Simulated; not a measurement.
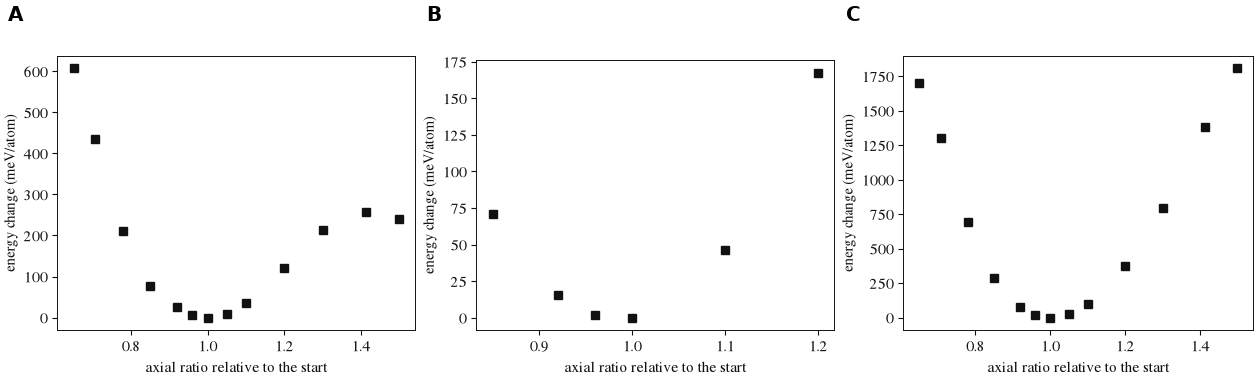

Each panel shows the energy change against relative axial ratio for one of these solids: HfO₂, Fm-3m (No. 225), 11.2 Å³/atom, path tetragonal; Ta, Im-3m (No. 229), 18.0 Å³/atom, path tetragonal; TaRu, Cmmm (No. 65), 16.1 Å³/atom, path axial.

How it was computed, with an electronic-structure code: deformation of a crystal at fixed volume, lengths along the axis scaled against those across it, fractional coordinates fixed, by plane-wave density functional theory with PAW datasets, free energies less that of the undisturbed cell, pressure positive in compression; scalar-relativistic. Level: r2SCAN, no spin polarisation.

Match the panels to the solids.

A is Ta (energy change from 0 meV/atom to 607 meV/atom); B is TaRu (energy change from 0 meV/atom to 168 meV/atom); C is HfO₂ (energy change from 0 meV/atom to 1807 meV/atom).

For HfO₂, limits of the calculation: gap closes along the scan on a mesh chosen for the insulator; reference crystal is not relaxed.

For Ta, limits of the calculation: reference crystal is not relaxed.

For TaRu, limits of the calculation: reference crystal is not relaxed; shape and atomic fractions are frozen while scaling, which makes layered, chain and framework solids too stiff.

Cost: 31 of the runs behind this (r2SCAN single point) took 4.6 s to 2.1 min of wall time each (median 20 s), on one thread of Arm Neoverse V1 or Intel Xeon at 2.5 GHz (Skylake/Cascade Lake). Launch command: `dft run input.yaml --threads 1 --pin off --max-ram 2560MiB --backend cpu --events-out ev --progress --plain --runs-dir out`. The hosts were shared, so the times are rough. The program was a development build.
